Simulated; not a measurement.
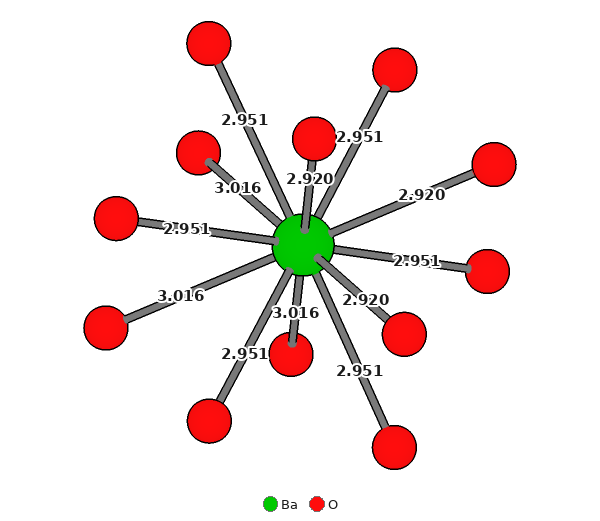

The surroundings of site Ba2 (at 0.000, 0.000, 0.123) in Ba4Zr3TiO12 in space group R-3m, with bond lengths in Å.

Source of the atomic positions: the end point of a relaxation with DFT PBE, scalar-relativistic, plane waves, PAW.

```
Ba Ti Zr O
1.0
     5.90080    0.00000    0.00000
    -2.95040    5.11024    0.00000
     0.00000    0.00000   28.93848
Ba Ti Zr O
12 3 9 36
Direct
  0.33333 0.66667 0.04039
  0.00000 0.00000 0.12311
  0.66667 0.33333 0.21022
  0.33333 0.66667 0.29294
  0.00000 0.00000 0.37373
  0.66667 0.33333 0.45645
  0.33333 0.66667 0.54355
  0.00000 0.00000 0.62627
  0.66667 0.33333 0.70706
  0.33333 0.66667 0.78978
  0.00000 0.00000 0.87689
  0.66667 0.33333 0.95961
  0.00000 0.00000 0.00000
  0.66667 0.33333 0.33333
  0.33333 0.66667 0.66667
  0.66667 0.33333 0.08171
  0.33333 0.66667 0.16667
  0.00000 0.00000 0.25162
  0.33333 0.66667 0.41504
  0.00000 0.00000 0.50000
  0.66667 0.33333 0.58496
  0.00000 0.00000 0.74838
  0.66667 0.33333 0.83333
  0.33333 0.66667 0.91829
  0.83876 0.16124 0.03980
  0.50042 0.49958 0.12411
  0.16624 0.83376 0.20922
  0.83876 0.67753 0.03980
  0.50042 0.00085 0.12411
  0.16624 0.33248 0.20922
  0.32247 0.16124 0.03980
  0.99915 0.49958 0.12411
  0.66752 0.83376 0.20922
  0.82790 0.17210 0.29354
  0.82790 0.65581 0.29354
  0.34419 0.17210 0.29354
  0.50543 0.49457 0.37313
  0.16709 0.83291 0.45744
  0.83291 0.16709 0.54256
  0.50543 0.01086 0.37313
  0.16709 0.33418 0.45744
  0.83291 0.66582 0.54256
  0.98914 0.49457 0.37313
  0.66582 0.83291 0.45744
  0.33418 0.16709 0.54256
  0.49457 0.50543 0.62687
  0.49457 0.98914 0.62687
  0.01086 0.50543 0.62687
  0.17210 0.82790 0.70646
  0.83376 0.16624 0.79078
  0.49958 0.50042 0.87589
  0.17210 0.34419 0.70646
  0.83376 0.66752 0.79078
  0.49958 0.99915 0.87589
  0.65581 0.82790 0.70646
  0.33248 0.16624 0.79078
  0.00085 0.50042 0.87589
  0.16124 0.83876 0.96020
  0.16124 0.32247 0.96020
  0.67753 0.83876 0.96020
```

Bond valence s = exp((R0 − d)/b), R0 fitted to published crystal structures with b = 0.37 Å; R0 in Å: Ba2+–O 2.279.

**Calculate the bond-valence sum of Ba2 from the bonds drawn.**

3 × 0.177 + 6 × 0.163 + 3 × 0.136 = 1.92 v.u., against a formal valence of 2: a close match.

Further R0 (Å): Ti4+–O 1.801; Zr4+–O 1.933.

**And over the whole structure?**

```
site              x, y, z  formal valence  bond-valence sum  difference
 Ba1  0.333, 0.667, 0.040              +2              1.99       -0.01
 Ba2  0.000, 0.000, 0.123              +2              1.92       -0.08
 Ti1  0.000, 0.000, 0.000              +4              3.42       -0.58
 Zr1  0.667, 0.333, 0.082              +4              3.68       -0.32
 Zr2  0.333, 0.667, 0.167              +4              3.78       -0.22
  O1  0.839, 0.161, 0.040              −2              1.83       -0.17
  O2  0.500, 0.500, 0.124              −2              1.89       -0.11
```

These sums include all anions within 5 Å. The global instability index (root mean square of the differences over all atoms) is 0.21 v.u.: above 0.2, which by the usual rule of thumb marks a strained structure, or a parameter that doesn't suit the bond. Cells relaxed with PBE tend to have slightly long bonds, which would lower such sums; a cell held at other lengths needn't follow.

Cost: the PBE cell relaxation behind this (20 atoms in its input) took 5.6 min on 2 threads of Arm Neoverse V1, with a peak memory of 1.2 GiB. Command: `dft run input.yaml --threads 2 --pin off --max-ram 5120MiB --backend cpu --events-out ev --progress --plain --runs-dir out`. The host was shared with other jobs. The program was a development build.
